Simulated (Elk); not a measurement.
# TePd (P6_3/mmc) in Elk: equation of state

Aim: energy against volume of TePd in PBEsol, for its equilibrium volume and stiffness.

Program: Elk 11.2.3 (patched build). These are calculated values, not measurements. Logs are shortened: lines on timing, memory, paths and dates and some standing lists are left out, and cuts for length are marked.

**1. The structure**

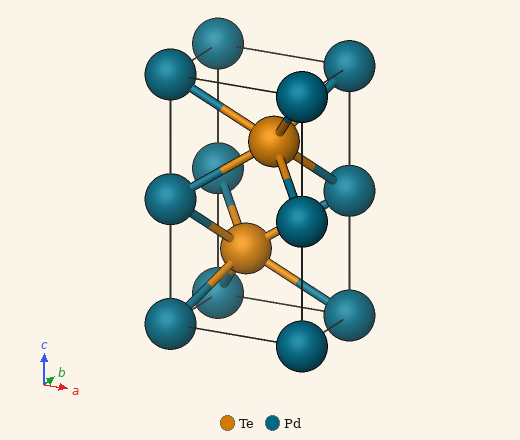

The structure, seen slightly off an axis (tellurium orange, palladium blue).

**2. Equation of state, PBEsol, 19.90 Å³/atom (volume scaled by 0.94)**

elk.in reads:

```
tasks
  0

xctype
  22

rgkmax
  10.0

gmaxvr
  20.0

lmaxapw
  10

lmaxo
  10

nrmtscf
  1.5

nxlo
  2

lorbcnd
  .true.

nempty
  8

epspot
  1e-06

epsengy
  1e-05

maxscl
  120

stype
  3

swidth
  0.001837466

tforce
  .true.

sppath
  './'

avec
  7.68615767686 0.00000000000 0.00000000000
  -3.84307883843 6.65640780579 0.00000000000
  0.00000000000 0.00000000000 10.49953462758

atoms
  2
  'Te.in'
  2
  0.6666666667 0.3333333333 0.7500000000   0.000 0.000 0.000
  0.3333333333 0.6666666667 0.2500000000   0.000 0.000 0.000
  'Pd.in'
  2
  0.0000000000 0.0000000000 0.5000000000   0.000 0.000 0.000
  0.0000000000 0.0000000000 0.0000000000   0.000 0.000 0.000

ngridk
  7 7 5
```

Te.in reads:

```
 'Te'                                       : spsymb
 'tellurium'                                : spname
  -52.0000                                  : spzn
   232600.5708                              : spmass
  0.277350E-06    2.4700    40.9670    600    : rminsp, rmt, rmaxsp, nrmt
  17                                        : nstsp
   1   0   1   2.00000  T                   : nsp, lsp, ksp, occsp, spcore
   2   0   1   2.00000  T
   2   1   1   2.00000  T
   2   1   2   4.00000  T
   3   0   1   2.00000  T
   3   1   1   2.00000  T
   3   1   2   4.00000  T
   3   2   2   4.00000  T
   3   2   3   6.00000  T
   4   0   1   2.00000  T
   4   1   1   2.00000  T
   4   1   2   4.00000  T
   4   2   2   4.00000  F
   4   2   3   6.00000  F
   5   0   1   2.00000  F
   5   1   1   2.00000  F
   5   1   2   2.00000  F
   1                                        : apword
    0.1500   0  F                           : apwe0, apwdm, apwve
   0                                        : nlx
   5                                        : nlorb
   0   2                                    : lorbl, lorbord
    0.1500   0  F                           : lorbe0, lorbdm, lorbve
    0.1500   1  F
   1   2                                    : lorbl, lorbord
    0.1500   0  F                           : lorbe0, lorbdm, lorbve
    0.1500   1  F
   2   2                                    : lorbl, lorbord
    0.1500   0  F                           : lorbe0, lorbdm, lorbve
    0.1500   1  F
   2   2                                    : lorbl, lorbord
    0.1500   0  F                           : lorbe0, lorbdm, lorbve
   -1.5022   0  T
   0   2                                    : lorbl, lorbord
    0.1500   0  F                           : lorbe0, lorbdm, lorbve
   -0.5594   0  T
```

Pd.in reads:

```
 'Pd'                                       : spsymb
 'palladium'                                : spname
  -46.0000                                  : spzn
   193991.7927                              : spmass
  0.294884E-06    2.4700    40.2224    500    : rminsp, rmt, rmaxsp, nrmt
  14                                        : nstsp
   1   0   1   2.00000  T                   : nsp, lsp, ksp, occsp, spcore
   2   0   1   2.00000  T
   2   1   1   2.00000  T
   2   1   2   4.00000  T
   3   0   1   2.00000  T
   3   1   1   2.00000  T
   3   1   2   4.00000  T
   3   2   2   4.00000  T
   3   2   3   6.00000  T
   4   0   1   2.00000  F
   4   1   1   2.00000  F
   4   1   2   4.00000  F
   4   2   2   4.00000  F
   4   2   3   6.00000  F
   1                                        : apword
    0.1500   0  F                           : apwe0, apwdm, apwve
   0                                        : nlx
   6                                        : nlorb
   0   2                                    : lorbl, lorbord
    0.1500   0  F                           : lorbe0, lorbdm, lorbve
    0.1500   1  F
   1   2                                    : lorbl, lorbord
    0.1500   0  F                           : lorbe0, lorbdm, lorbve
    0.1500   1  F
   2   2                                    : lorbl, lorbord
    0.1500   0  F                           : lorbe0, lorbdm, lorbve
    0.1500   1  F
   0   2                                    : lorbl, lorbord
    0.1500   0  F                           : lorbe0, lorbdm, lorbve
   -3.1379   0  T
   1   2                                    : lorbl, lorbord
    0.1500   0  F                           : lorbe0, lorbdm, lorbve
   -1.8352   0  T
   2   2                                    : lorbl, lorbord
    0.1500   0  F                           : lorbe0, lorbdm, lorbve
   -0.1522   0  T
```

Potentials or basis: APW+lo converged.

Launch:

```
OMP_NUM_THREADS=4 elk
```

INFO.OUT:

```text
┌─────────────────────────┐
│ Elk code version 11.2.3 │
└─────────────────────────┘

All units are atomic (Hartree, Bohr, etc.)

┌─────────────────────────────────────────────────┐
│ Ground-state run starting from atomic densities │
└─────────────────────────────────────────────────┘

Lattice vectors :
   7.686157677       0.000000000       0.000000000
  -3.843078838       6.656407806       0.000000000
   0.000000000       0.000000000       10.49953463

Reciprocal lattice vectors :
  0.8174676570      0.4719651718      -0.000000000
   0.000000000      0.9439303436       0.000000000
   0.000000000      -0.000000000      0.5984251236

Unit cell volume      :    537.1792901
Brillouin zone volume :   0.4617642899

Muffin-tin inner radius fraction :   0.1000000000E-01

Nuclei treated as point charges

Species : 1 (Te)
 parameters loaded from : Te.in
 name : tellurium
 nuclear charge    :   -52.00000000
 electronic charge :    52.00000000
 atomic mass :    232600.5708
 muffin-tin radius :    2.470000000
 number of radial points in muffin-tin :    897
 inner part over the whole radius :   0.9905581787E-02
 number on inner part of muffin-tin    :    645
 approximate nuclear radius :   0.8944870508E-04
 number of mesh points to nuclear radius :    339
 atomic positions (lattice), magnetic fields (Cartesian) :
  1 :   0.16666667  0.33333333  0.25000000    0.00000000  0.00000000  0.00000000
  2 :  -0.16666667 -0.33333333 -0.25000000    0.00000000  0.00000000  0.00000000

Species : 2 (Pd)
 parameters loaded from : Pd.in
 name : palladium
 nuclear charge    :   -46.00000000
 electronic charge :    46.00000000
 atomic mass :    193991.7927
 muffin-tin radius :    2.470000000
 number of radial points in muffin-tin :    749
 inner part over the whole radius :   0.9941134559E-02
 number on inner part of muffin-tin    :    538
 approximate nuclear radius :   0.8586907259E-04
 number of mesh points to nuclear radius :    279
 atomic positions (lattice), magnetic fields (Cartesian) :
  1 :   0.50000000  0.00000000  0.00000000    0.00000000  0.00000000  0.00000000
  2 :   0.50000000  0.00000000  0.50000000    0.00000000  0.00000000  0.00000000

Total number of atoms per unit cell :    4
Total muffin-tin volume :    252.4872548
 ratio of muffin-tin to unit cell volume :   0.4700241790

Spin treatment :
 spin-unpolarised

Number of Bravais lattice symmetries :   24
Number of crystal symmetries         :   24
Crystal has inversion symmetry
Real symmetric eigensolver will be used

k-point grid :      7     7     5
k-point offset :    0.000000000       0.000000000       0.000000000
k-point set is reduced with full crystal symmetry group
Total number of k-points :       24

Muffin-tin radius times maximum |G+k| :    10.00000000
 using average radius
Maximum |G+k| for APW functions       :    4.048582996
Maximum (1/2)|G+k|²                   :    8.195512138
Maximum |G| for potential and density :    20.00000000
Constant for pseudocharge density :   12
 order of it for each species :   19  19
 order of it for pair densities of each species (exact exchange by exxq0 0: 23) :   19  19
Radial integration step length :    1

G-vector grid sizes :     49    49    70
Number of G-vectors :    72601

Maximum angular momentum used for
 APW functions            :   10
 outer part of muffin-tin :   10
 inner part of muffin-tin :    2

Total nuclear charge    :   -196.0000000
Total core charge       :    128.0000000
Total valence charge    :    68.00000000
Total excess charge     :    0.000000000
Total electronic charge :    196.0000000

Effective Wigner radius, rₛ :   0.8681435176

Number of empty states         :     32
Total number of valence states :     67
Total number of core states    :    128

Conduction state local-orbitals added automatically
Third-order local-orbitals added for an l without core states : F
Total number of local-orbitals :    614

Exchange-correlation functional :     22     0     0
 PBEsol, Phys. Rev. Lett. 100, 136406 (2008)
 gradient requirement :    1
[... 50 lines left out ...]

┌──────────────────┐
│ Loop number : 18 │
└──────────────────┘

Energies :
 Fermi                       :     0.36550935294274
 sum of occupied eigenvalues :     -14265.640820205
 electron kinetic            :      24903.806078745
 core electron kinetic       :      24221.211029673
 Coulomb                     :     -47950.969200604
 Coulomb potential           :     -38340.971470175
 nuclear-nuclear             :     -2643.9989585578
 electron-nuclear            :     -52335.182456665
 Madelung                    :     -28780.483465516
 xc potential                :     -828.47542877455
 exchange                    :     -618.19605492401
 correlation                 :     -11.976179517263
 electron entropic           :    -0.64907436622874E-03
 total energy                :     -23677.336005375

Density of states at Fermi energy :    55.80145219
 (states/Hartree/unit cell)
[... 6 lines left out ...]
Charges :
 core                        :    128.0000000
 valence                     :    68.00000000
 interstitial                :    6.965211282
 muffin-tins (core leakage)
  species : 1 (Te)
   atom 1                    :    49.59340517     (  0.8334731987E-03)
   atom 2                    :    49.59340517     (  0.8334731987E-03)
  species : 2 (Pd)
   atom 1                    :    44.92398919     ( -0.2328083138E-05)
   atom 2                    :    44.92398919     ( -0.2328083138E-05)
 total in muffin-tins        :    189.0347887
 total calculated charge     :    195.9983447
 total charge                :    196.0000000
 error                       :   0.1655266727E-02

RMS change in Kohn-Sham potential (target) :   0.5402718168E-08 (  0.1000000000E-05)
Absolute change in total energy (target)   :   0.2946053428E-05 (  0.1000000000E-04)

Convergence targets achieved

┌──────────────────┐
│ Loop number : 19 │
└──────────────────┘

Energies :
 Fermi                       :     0.36550935361454
 sum of occupied eigenvalues :     -14265.640819524
 electron kinetic            :      24903.806079332
 core electron kinetic       :      24221.211030252
 Coulomb                     :     -47950.969200792
 Coulomb potential           :     -38340.971470374
 nuclear-nuclear             :     -2643.9989585578
 electron-nuclear            :     -52335.182456808
 Madelung                    :     -28780.483465605
 xc potential                :     -828.47542848224
 exchange                    :     -618.19605492501
 correlation                 :     -11.976179517579
 electron entropic           :    -0.64907435503495E-03
 total energy                :     -23677.336004976

Density of states at Fermi energy :    55.80145106
 (states/Hartree/unit cell)
[... 6 lines left out ...]
Charges :
 core                        :    128.0000000
 valence                     :    68.00000000
 interstitial                :    6.965211294
 muffin-tins (core leakage)
  species : 1 (Te)
   atom 1                    :    49.59340517     (  0.8334731979E-03)
   atom 2                    :    49.59340517     (  0.8334731979E-03)
  species : 2 (Pd)
   atom 1                    :    44.92398918     ( -0.2328082729E-05)
   atom 2                    :    44.92398918     ( -0.2328082729E-05)
 total in muffin-tins        :    189.0347887
 total calculated charge     :    195.9983447
 total charge                :    196.0000000
 error                       :   0.1655266727E-02

┌──────────────────────────────┐
│ Self-consistent loop stopped │
└──────────────────────────────┘

Warning : core states of species 1 leak from the muffin-tin :   0.8334731979E-03

Wrote STATE.OUT

Warning : forces can be off the total's slope at a low rgkmax or by a GGA

Forces :
 species :    1 (Te)
  atom :    1
   Hellmann-Feynman          :    -0.00000000   -0.00000000    0.00000000
   IBS                       :     0.00000000    0.00000000   -0.00000000
   total force               :    -0.00000000   -0.00000000   -0.00000000
   total magnitude           :     0.00000000
  atom :    2
   Hellmann-Feynman          :    -0.00000000   -0.00000000   -0.00000000
   IBS                       :     0.00000000    0.00000000    0.00000000
   total force               :    -0.00000000   -0.00000000   -0.00000000
   total magnitude           :     0.00000000
 species :    2 (Pd)
  atom :    1
   Hellmann-Feynman          :     0.00000000   -0.00000000    0.00000000
   IBS                       :    -0.00000000    0.00000000   -0.00000000
   total force               :     0.00000000    0.00000000    0.00000000
   total magnitude           :     0.00000000
  atom :    2
   Hellmann-Feynman          :    -0.00000000    0.00000000   -0.00000000
   IBS                       :     0.00000000   -0.00000000    0.00000000
   total force               :     0.00000000    0.00000000    0.00000000
   total magnitude           :     0.00000000
```

It took 2 min on 4 threads of Arm Neoverse V2, shared host; peak memory 0.67 GiB.

Results:

```yaml
Free_energy: -644293.1353 eV
Band_gap_on_the_k_mesh: none (metal or under the smearing width)
Density_of_states_at_the_Fermi_level: 2.05 states/eV per cell
```

Caveat: some core charge leaks from the spheres.

**3. Equation of state, PBEsol, 20.32 Å³/atom (volume scaled by 0.96)**

elk.in: that of step 2 with these lines changed.

```diff
@@ -52,5 +52,5 @@
 avec
-  7.68615767686 0.00000000000 0.00000000000
-  -3.84307883843 6.65640780579 0.00000000000
-  0.00000000000 0.00000000000 10.49953462758
+  7.74028733118 0.00000000000 0.00000000000
+  -3.87014366568 6.70328546149 0.00000000000
+  0.00000000000 0.00000000000 10.57347744861
```

Te.in is that of step 2.

Pd.in is that of step 2.

Potentials or basis: APW+lo converged.

Launch:

```
OMP_NUM_THREADS=4 elk
```

Wall time 2 min (4 threads of Arm Neoverse V2, shared host); peak memory 0.68 GiB.

Results (log left out):

- Free energy: -644293.1979 eV
- Band gap on the k mesh: none (metal or under the smearing width)
- Density of states at the Fermi level: 2.03 states/eV per cell

Caveat: some core charge leaks from the spheres.

**4. Equation of state, PBEsol, 20.75 Å³/atom (volume scaled by 0.98)**

elk.in: that of step 3 with these lines changed.

```diff
@@ -52,5 +52,5 @@
 avec
-  7.74028733118 0.00000000000 0.00000000000
-  -3.87014366568 6.70328546149 0.00000000000
-  0.00000000000 0.00000000000 10.57347744861
+  7.79367031011 0.00000000000 0.00000000000
+  -3.89683515505 6.74951647730 0.00000000000
+  0.00000000000 0.00000000000 10.64640028694
```

Te.in is that of step 3.

Pd.in is that of step 3.

Launch:

```
OMP_NUM_THREADS=4 elk
```

Wall time 2 min (4 threads of Arm Neoverse V2, shared host); peak memory 0.72 GiB.

Results (log left out):

```yaml
Free_energy: -644293.2300 eV
Band_gap_on_the_k_mesh: none (metal or under the smearing width)
Density_of_states_at_the_Fermi_level: 2.03 states/eV per cell
```

Caveat: some core charge leaks from the spheres.

**5. Equation of state, PBEsol, 21.17 Å³/atom**

elk.in: that of step 4 with these lines changed.

```diff
@@ -52,5 +52,5 @@
 avec
-  7.79367031011 0.00000000000 0.00000000000
-  -3.89683515505 6.74951647730 0.00000000000
-  0.00000000000 0.00000000000 10.64640028694
+  7.84633184206 0.00000000000 0.00000000000
+  -3.92316592103 6.79512270183 0.00000000000
+  0.00000000000 0.00000000000 10.71833760626
```

Te.in is that of step 4.

Pd.in is that of step 4.

Launch:

```
OMP_NUM_THREADS=4 elk
```

Wall time 1.7 min (4 threads of Arm Neoverse V2, shared host); peak memory 0.77 GiB.

It converged, with:

| Item | Value |
| --- | --- |
| Free energy | -644293.2352 eV |
| Band gap on the k mesh | none (metal or under the smearing width) |
| Density of states at the Fermi level | 2.04 states/eV per cell |

Caveat: some core charge leaks from the spheres.

**6. Equation of state, PBEsol, 21.59 Å³/atom (volume scaled by 1.02)**

elk.in: that of step 5 with these lines changed.

```diff
@@ -52,5 +52,5 @@
 avec
-  7.84633184206 0.00000000000 0.00000000000
-  -3.92316592103 6.79512270183 0.00000000000
-  0.00000000000 0.00000000000 10.71833760626
+  7.89829581903 0.00000000000 0.00000000000
+  -3.94914790951 6.84012482590 0.00000000000
+  0.00000000000 0.00000000000 10.78932204329
```

Te.in is that of step 5.

Pd.in is that of step 5.

Potentials or basis: APW+lo converged.

Launch:

```
OMP_NUM_THREADS=4 elk
```

Wall time 1.8 min (4 threads of Arm Neoverse V2, shared host); peak memory 0.73 GiB.

Results (log left out):

| Item | Value |
| --- | --- |
| Free energy | -644293.2163 eV |
| Band gap on the k mesh | none (metal or under the smearing width) |
| Density of states at the Fermi level | 2.06 states/eV per cell |

Caveat: some core charge leaks from the spheres.

**7. Equation of state, PBEsol, 22.02 Å³/atom (volume scaled by 1.04)**

elk.in: that of step 6 with these lines changed.

```diff
@@ -52,5 +52,5 @@
 avec
-  7.89829581903 0.00000000000 0.00000000000
-  -3.94914790951 6.84012482590 0.00000000000
-  0.00000000000 0.00000000000 10.78932204329
+  7.94958489127 0.00000000000 0.00000000000
+  -3.97479244564 6.88454246543 0.00000000000
+  0.00000000000 0.00000000000 10.85938453905
```

Te.in is that of step 6.

Pd.in is that of step 6.

Launch:

```
OMP_NUM_THREADS=4 elk
```

Run time: 1.8 min. Hardware: 4 threads of Arm Neoverse V2, shared host; peak memory 0.76 GiB.

The run converged. Its results:

| Item | Value |
| --- | --- |
| Free energy | -644293.1764 eV |
| Band gap on the k mesh | none (metal or under the smearing width) |
| Density of states at the Fermi level | 2.09 states/eV per cell |

Caveat: some core charge leaks from the spheres.

**8. Equation of state, PBEsol, 22.44 Å³/atom (volume scaled by 1.06)**

elk.in: that of step 7 with these lines changed.

```diff
@@ -52,5 +52,5 @@
 avec
-  7.94958489127 0.00000000000 0.00000000000
-  -3.97479244564 6.88454246543 0.00000000000
-  0.00000000000 0.00000000000 10.85938453905
+  8.00022055518 0.00000000000 0.00000000000
+  -4.00011027759 6.92839423667 0.00000000000
+  0.00000000000 0.00000000000 10.92855445840
```

Te.in is that of step 7.

Pd.in is that of step 7.

Launch:

```
OMP_NUM_THREADS=4 elk
```

It took 1.9 min on 4 threads of Arm Neoverse V2, shared host; peak memory 0.77 GiB.

The run converged. Its results:

```yaml
Free_energy: -644293.1180 eV
Band_gap_on_the_k_mesh: none (metal or under the smearing width)
Density_of_states_at_the_Fermi_level: 2.13 states/eV per cell
```

Caveat: some core charge leaks from the spheres.

**9. Equation of state, PBEsol**

Potentials or basis: APW+lo converged.

This step only gathers the single runs of the series.

Results:

```
Equilibrium volume                        : 21.04 Å³/atom
Bulk modulus at fixed shape and positions : 116 GPa
Pressure derivative of the bulk modulus   : 5.1
```

Energy against volume, from the lowest point:
```csv
volume (Å³/atom),energy (meV/atom)
19.900,24.97
20.324,9.31
20.747,1.29
21.171,0.00
21.594,4.71
22.018,14.69
22.441,29.30
```

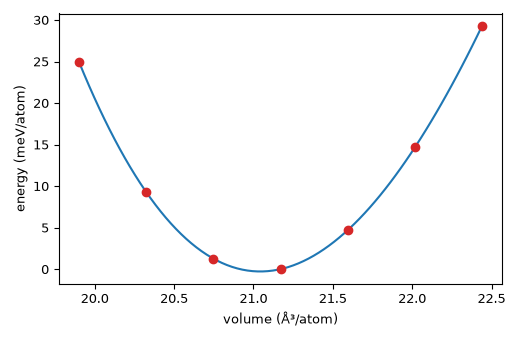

The points and the Birch-Murnaghan fit.

Caveat: the cell was scaled at fixed shape and fractional positions, which overstates the stiffness of a crystal with free parameters, most of all of layers and chains.
